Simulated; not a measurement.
**BaTiO$_{3}$: geometry relaxation (part 1 of 2)**

BaTiO$_{3}$ (5 atoms in the cell), computed with DFT PBE, scalar-relativistic, plane waves, PAW, no spin polarisation.

The structure derives from an entry of the Crystallography Open Database.

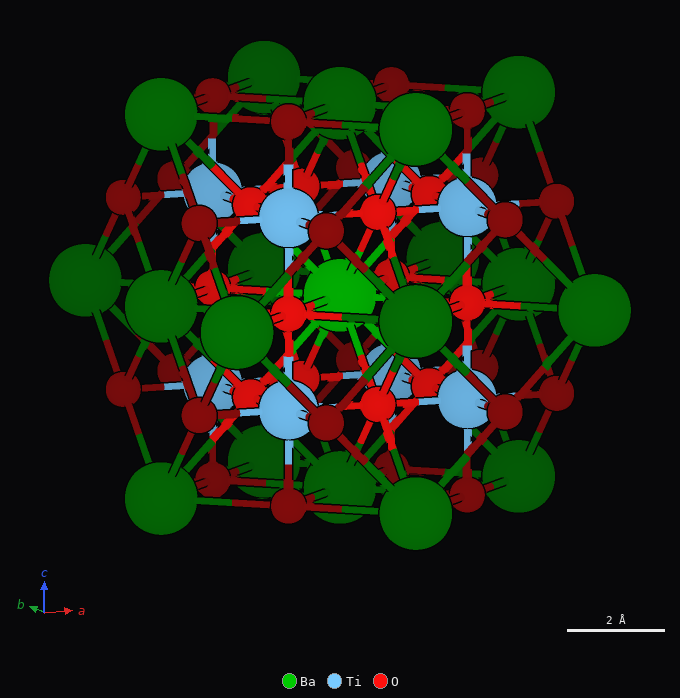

Fig. 1: The input geometry (ball-and-stick view of the cell of the calculation, seen slightly off an axis; neighbours outside the cell are drawn fainter).

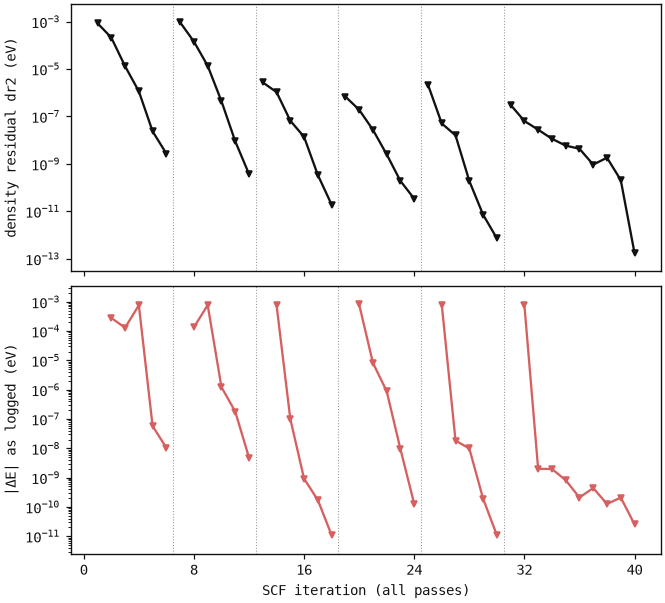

Fig. 2: Convergence of the self-consistent field: density residual dr2 and size of the energy change against the SCF iteration. The dotted lines part the SCF passes of the relaxation: geometry steps, rejected trials and re-solves on a re-selected basis. The 6 passes take 6 to 10 iterations each, 40 in all.

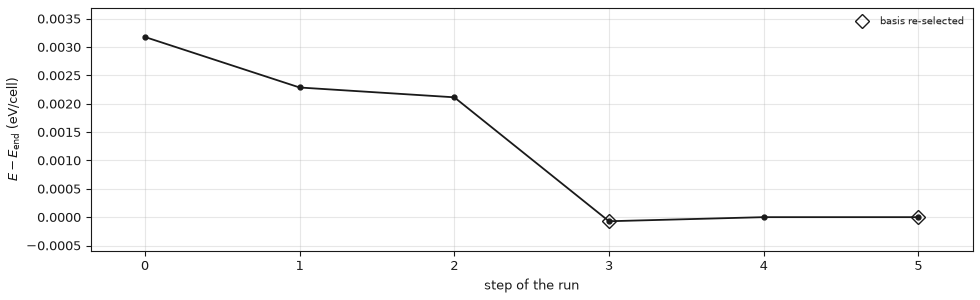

Fig. 3: Progress of the relaxation, step by step (the first geometry is step 0 here and step 1 in the log). Over 3 geometry steps the energy falls by 3.2 meV per cell of the calculation. All forces vanish by symmetry, so only the cell relaxes. Pressure: 1.65 GPa at the start and 0.00 GPa at the end. The atoms keep their places relative to the cell (all moves are under 0.005 Å). Cell: a = b = c 4.006 → 4.019 Å (+0.3 %). Volume +1.0 %. Distances before and after: Ba1–O3 2.833 → 2.842 Å, Ti2–O3 2.003 → 2.010 Å. The space group stays Pm-3m (No. 221). The energy change given includes the shifts at the re-selections in mid-walk, which come without any move. A last SCF at the same geometry on a re-selected plane-wave basis shifts the energy by next to nothing (0.0 meV per cell of the calculation). (Atoms are counted from 1 in the order of the input.)

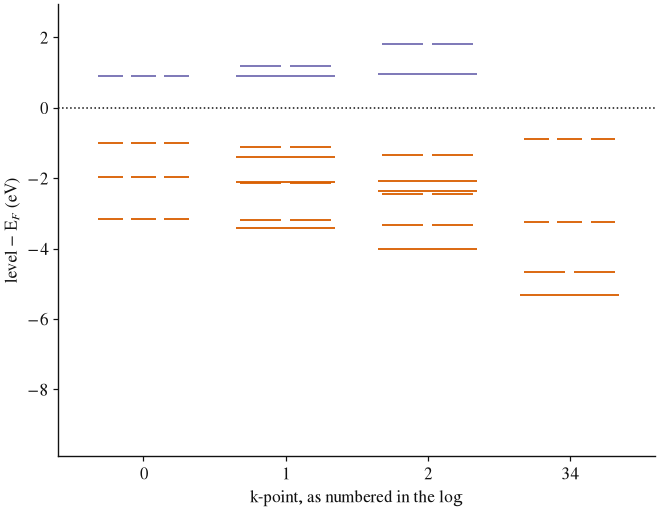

Fig. 4: Kohn–Sham levels near the Fermi level (dotted) at the few k-points that the log prints; levels within 0.02 eV of each other stand side by side. Among these points the highest filled and lowest empty levels are 1.78 eV apart, which is the gap on the mesh.

The input that produced these results follows, with the program's output.

Input
```yaml
crystal:
  lattice:
    - [4.006, 0.0, 0.0]
    - [0.0, 4.006, 0.0]
    - [0.0, 0.0, 4.006]
  atoms:
    - { symbol: Ba, position: [0.5, 0.5, 0.5] }
    - { symbol: Ti, position: [0.0, 0.0, 0.0] }
    - { symbol: O, position: [0.5, 0.0, 0.0] }
    - { symbol: O, position: [0.0, 0.5, 0.0] }
    - { symbol: O, position: [0.0, 0.0, 0.5] }
basis:
  ecutwfc: 420
kpoints:
  mp_grid: { grid: [8, 8, 8] }
hamiltonian:
  xc: pbe
scf:
  occupations: { method: gaussian, width: 0.02 }
output:
  forces: true
  stress: true
  eigenvalues: true
relax:
  adjacent_minimum: "off"
  f_tol: 0.005
  max_steps: 80
  cell: { stress_tol: 0.05 }
```

Run as:
```bash
dft run input.yaml --threads 4 --pin off --max-ram 10240MiB --backend cpu --events-out ev --progress --plain --runs-dir out
```

The program's output
```
Engine: dft, x86_64-unknown-linux-gnu
Pseudopotentials: kind: paw
Pseudopotential: Ba, paw, valence charge 10, recommended cutoff 420 eV (normal), Ba.paw
Pseudopotential: Ti, paw, valence charge 12, recommended cutoff 420 eV (normal), Ti.paw
Pseudopotential: O, paw, valence charge 6, recommended cutoff 420 eV (normal), O.paw
Functional definition: PBE
  parameter kappa = 0.804
  parameter beta = 0.06672455060314922
  exchange = pbe_x(kappa = kappa, mu = beta*pi^2/3)
  correlation = pbe_c(beta = beta)
Crystal: 5 atoms, lattice volume = 64.288 Å³
Basis set: ecut = 420 eV, 1237 PW (Γ), exchange–correlation on 54×54×54 points (8 copies of the dense FFT grid, shifted against one another)
Bands: 25, of which v1, the nominal top of the filled ones, is band 20 counted from 1 (19 counted from 0)
Symmetry: 48 space group operations
Space group: Pm-3m (ITA 221), of the structure as read, at distance tolerance 4.0e-5 Å
k-points: 35 of 512
Non-local potential: Ba, projectors of the file, l = 0: 3, l = 1: 2, l = 2: 2, l = 3: 2
Non-local potential: Ti, projectors of the file, l = 0: 3, l = 1: 2, l = 2: 3, l = 3: 1
Non-local potential: O, projectors of the file, l = 0: 2, l = 1: 2, l = 2: 1
PAW form: soft (Blöchl's): semilocal exchange-correlation on the pseudo side does not see the compensation charge
PAW one-centre angular grid: Ba, 194 points (default); XC on 64 Gauss nodes
PAW one-centre angular grid: Ti, 590 points (default); XC on 64 Gauss nodes
PAW one-centre angular grid: O, 110 points (default); XC on 64 Gauss nodes
Initial density: superposition of atomic densities (neutral atoms: chi_scale 0, normalization atom), corrected by the library's trained network
Initial wavefunctions: pseudopotential atomic-orbital guess
Functional: x = pbe(κ = 0.804, μ = 0.2195149727645171), c = pbe(β = 0.06672455060314922)
SCF iter   1: F=—  HF=-10159.562087 eV  |F-HF|=—  |Δ(HF+E_count)|=         —  Δρ=1.60e-3  dr2=8.55e-4  ethr=1.77e-3  ⟨swp⟩=6.3  Hψ=4402  notcnv=0
preconditioner: auto → Resta (q_TF=auto, 2.521 Å⁻¹)  ε∞=5.9  [insulator: Δε(μ)=1.792 eV  Ē_g=11.810 eV  σ=0.020 eV  W_gap=1.00  n_scr=18 (ndim 8)  ℏωp=26.2 eV  f_vac=0.000  D(μ)=0.00/eV (n_scr^D=0)  ε∞_Penn≈5.9]
SCF iter   2: F=—  HF=-10159.562369 eV  |F-HF|=—  |Δ(HF+E_count)|=   2.82e-4  Δρ=7.74e-4  dr2=2.11e-4  ethr=2.14e-6  ⟨swp⟩=2.0  Hψ=1858  notcnv=0  defer=10
SCF iter   3: F=—  HF=-10159.562500 eV  |F-HF|=—  |Δ(HF+E_count)|=   1.31e-4  Δρ=1.08e-4  dr2=1.32e-5  ethr=5.28e-7  ⟨swp⟩=2.8  Hψ=1370  notcnv=0  defer=14
SCF iter   4: F=—  HF=-10159.563266 eV  |F-HF|=—  |Δ(HF+E_count)|=   7.67e-4  Δρ=4.57e-5  dr2=1.15e-6  ethr=3.30e-8  ⟨swp⟩=2.1  Hψ=1504  notcnv=0  defer=14
iter 5 did not close the SCF: its close was put off for the readings that it lacked (scf_convergence_deferred on its scf_iter line)
SCF iter   5: F=-10159.563266 eV  HF=-10159.563266 eV  |F-HF|=4.72e-9  |Δ(HF+E_count)|=   5.74e-8  Δρ=8.07e-6  dr2=2.36e-8  ethr=2.87e-9  ⟨swp⟩=2.1  Hψ=1328  notcnv=0  defer=14
SCF iter   6: F=-10159.563266 eV  HF=-10159.563266 eV  |F-HF|=1.28e-9  |Δ(HF+E_count)|=   1.04e-8  Δρ=3.09e-6  dr2=2.72e-9  ethr=5.89e-11  ⟨swp⟩=6.3  Hψ=4010  notcnv=0
SCF 1 converged in 6 iterations: F = -10159.563266 eV  dr2 = 2.72e-9
  greatest PAW one-centre occupation: 0.999 electrons in one spin orbital (limit 2), on the Ti atom at site 1 (counted from 0), in its partial waves of l = 0
relax step   1: F+E_penalty+E_count = -10159.56326640 eV  Δ(F+E_penalty+E_count) = +0.000e0 eV  max|allowed force component| = 6.008e-30 eV/Å  Δτ_max = 0.0000 Å  P = +1.652 GPa  Ω = 64.288 Å³  (6 SCF iters, dr2 threshold 1.00e-7 eV, accepted)
Crystal: 5 atoms, lattice volume = 64.952 Å³
Basis set: ecut = 420 eV, 1309 PW (Γ), exchange–correlation on 54×54×54 points (8 copies of the dense FFT grid, shifted against one another)
Initial density: handed on by an earlier stage of this run
Initial wavefunctions: those handed on with the density
iter 1 solved again at ethr=2.34e-6 eV; its pass at ethr=3.10e-3 eV (dr2=9.35e-4 eV) is discarded
SCF iter   1: F=—  HF=-10159.563514 eV  |F-HF|=—  |Δ(HF+E_count)|=         —  Δρ=1.31e-3  dr2=9.29e-4  ethr=2.34e-6  ⟨swp⟩=2.1  Hψ=4585  notcnv=0
preconditioner: auto → Resta (q_TF=auto, 2.517 Å⁻¹)  ε∞=5.9  [insulator: Δε(μ)=1.768 eV  Ē_g=11.750 eV  σ=0.020 eV  W_gap=1.00  n_scr=18 (ndim 8)  ℏωp=26.1 eV  f_vac=0.000  D(μ)=0.00/eV (n_scr^D=0)  ε∞_Penn≈5.9]
SCF iter   2: F=—  HF=-10159.563378 eV  |F-HF|=—  |Δ(HF+E_count)|=   1.36e-4  Δρ=4.63e-4  dr2=1.44e-4  ethr=2.32e-6  ⟨swp⟩=2.2  Hψ=1174  notcnv=0
SCF iter   3: F=—  HF=-10159.564155 eV  |F-HF|=—  |Δ(HF+E_count)|=   7.77e-4  Δρ=1.34e-4  dr2=1.37e-5  ethr=3.59e-7  ⟨swp⟩=2.1  Hψ=1204  notcnv=0
iter 4 did not close the SCF: its close was put off for the readings that it lacked (scf_convergence_deferred on its scf_iter line)
SCF iter   4: F=-10159.564157 eV  HF=-10159.564157 eV  |F-HF|=3.95e-9  |Δ(HF+E_count)|=   1.23e-6  Δρ=2.56e-5  dr2=4.41e-7  ethr=3.43e-8  ⟨swp⟩=2.4  Hψ=1297  notcnv=0
iter 5 did not close the SCF: its close was put off for the readings that it lacked (scf_convergence_deferred on its scf_iter line)
SCF iter   5: F=-10159.564157 eV  HF=-10159.564157 eV  |F-HF|=2.02e-9  |Δ(HF+E_count)|=   1.80e-7  Δρ=4.42e-6  dr2=9.03e-9  ethr=1.10e-9  ⟨swp⟩=2.1  Hψ=1381  notcnv=0
SCF iter   6: F=-10159.564157 eV  HF=-10159.564157 eV  |F-HF|=2.98e-10  |Δ(HF+E_count)|=   4.83e-9  Δρ=7.53e-7  dr2=3.75e-10  ethr=2.26e-11  ⟨swp⟩=2.1  Hψ=2954  notcnv=0
SCF 2 converged in 6 iterations: F = -10159.564157 eV  dr2 = 3.75e-10
relax step   2: F+E_penalty+E_count = -10159.56415670 eV  Δ(F+E_penalty+E_count) = -8.903e-4 eV  max|allowed force component| = 1.146e-29 eV/Å  Δτ_max = 0.0000 Å  P = -0.122 GPa  Ω = 64.952 Å³  energy of the carried Pulay correction = -2.246e-3 eV  (6 SCF iters, dr2 threshold 5.00e-7 eV, accepted)
Crystal: 5 atoms, lattice volume = 64.906 Å³
iter 1 solved again at ethr=7.29e-9 eV; its pass at ethr=3.10e-3 eV (dr2=2.91e-6 eV) is discarded
SCF iter   1: F=—  HF=-10159.563543 eV  |F-HF|=—  |Δ(HF+E_count)|=         —  Δρ=7.58e-5  dr2=2.73e-6  ethr=7.29e-9  ⟨swp⟩=2.0  Hψ=4508  notcnv=0
preconditioner: auto → Resta (q_TF=auto, 2.517 Å⁻¹)  ε∞=5.9  [insulator: Δε(μ)=1.786 eV  Ē_g=11.765 eV  σ=0.020 eV  W_gap=1.00  n_scr=18 (ndim 8)  ℏωp=26.1 eV  f_vac=0.000  D(μ)=0.00/eV (n_scr^D=0)  ε∞_Penn≈5.9]
SCF iter   2: F=—  HF=-10159.564330 eV  |F-HF|=—  |Δ(HF+E_count)|=   7.87e-4  Δρ=4.14e-5  dr2=1.07e-6  ethr=6.83e-9  ⟨swp⟩=2.0  Hψ=1575  notcnv=0
SCF iter   3: F=—  HF=-10159.564330 eV  |F-HF|=—  |Δ(HF+E_count)|=   1.01e-7  Δρ=9.11e-6  dr2=6.65e-8  ethr=2.68e-9  ⟨swp⟩=2.1  Hψ=1420  notcnv=0
iter 4 did not close the SCF: its close was put off for the readings that it lacked (scf_convergence_deferred on its scf_iter line)
SCF iter   4: F=-10159.564330 eV  HF=-10159.564330 eV  |F-HF|=8.31e-9  |Δ(HF+E_count)|=  9.20e-10  Δρ=4.07e-6  dr2=1.38e-8  ethr=1.66e-10  ⟨swp⟩=2.1  Hψ=1238  notcnv=0
iter 5 did not close the SCF: its close was put off for the readings that it lacked (scf_convergence_deferred on its scf_iter line)
SCF iter   5: F=-10159.564330 eV  HF=-10159.564330 eV  |F-HF|=1.75e-10  |Δ(HF+E_count)|=  1.71e-10  Δρ=9.68e-7  dr2=3.41e-10  ethr=3.45e-11  ⟨swp⟩=2.6  Hψ=1387  notcnv=0
SCF iter   6: F=-10159.564330 eV  HF=-10159.564330 eV  |F-HF|=1.09e-11  |Δ(HF+E_count)|=  1.09e-11  Δρ=2.00e-7  dr2=1.92e-11  ethr=1.00e-12  ⟨swp⟩=2.1  Hψ=2669  notcnv=0
SCF 3 converged in 6 iterations: F = -10159.564330 eV  dr2 = 1.92e-11
relax step   3: F+E_penalty+E_count = -10159.56432986 eV  Δ(F+E_penalty+E_count) = -1.732e-4 eV  max|allowed force component| = 3.721e-30 eV/Å  Δτ_max = 0.0000 Å  P = -0.002 GPa  Ω = 64.906 Å³  energy of the carried Pulay correction = -2.091e-3 eV  (6 SCF iters, dr2 threshold 3.73e-8 eV, accepted)
Initial wavefunctions: pseudopotential atomic-orbital guess (no wavefunctions were taken with the density)
iter 1 solved again at ethr=2.95e-8 eV; its pass at ethr=3.10e-3 eV (dr2=1.18e-5 eV) is discarded
SCF iter   1: F=—  HF=-10159.565691 eV  |F-HF|=—  |Δ(HF+E_count)|=         —  Δρ=1.07e-4  dr2=6.90e-7  ethr=2.95e-8  ⟨swp⟩=3.3  Hψ=7092  notcnv=0
preconditioner: auto → Resta (q_TF=auto, 2.517 Å⁻¹)  ε∞=5.9  [insulator: Δε(μ)=1.785 eV  Ē_g=11.764 eV  σ=0.020 eV  W_gap=1.00  n_scr=18 (ndim 8)  ℏωp=26.1 eV  f_vac=0.000  D(μ)=0.00/eV (n_scr^D=0)  ε∞_Penn≈5.9]
SCF iter   2: F=—  HF=-10159.566507 eV  |F-HF|=—  |Δ(HF+E_count)|=   8.16e-4  Δρ=5.56e-5  dr2=1.92e-7  ethr=1.72e-9  ⟨swp⟩=2.6  Hψ=1609  notcnv=0
SCF iter   3: F=—  HF=-10159.566515 eV  |F-HF|=—  |Δ(HF+E_count)|=   8.27e-6  Δρ=1.79e-5  dr2=2.75e-8  ethr=4.80e-10  ⟨swp⟩=2.0  Hψ=1414  notcnv=0
SCF iter   4: F=—  HF=-10159.566516 eV  |F-HF|=—  |Δ(HF+E_count)|=   8.89e-7  Δρ=3.31e-6  dr2=2.53e-9  ethr=6.86e-11  ⟨swp⟩=2.0  Hψ=1496  notcnv=0
SCF iter   5: F=—  HF=-10159.566516 eV  |F-HF|=—  |Δ(HF+E_count)|=   9.36e-9  Δρ=5.00e-7  dr2=1.91e-10  ethr=6.33e-12  ⟨swp⟩=2.1  Hψ=1411  notcnv=0
SCF iter   6: F=-10159.566516 eV  HF=-10159.566516 eV  |F-HF|=2.36e-11  |Δ(HF+E_count)|=  1.26e-10  Δρ=2.45e-7  dr2=3.41e-11  ethr=1.00e-12  ⟨swp⟩=4.4  Hψ=3077  notcnv=0
SCF 4 converged in 6 iterations: F = -10159.566516 eV  dr2 = 3.41e-11
```
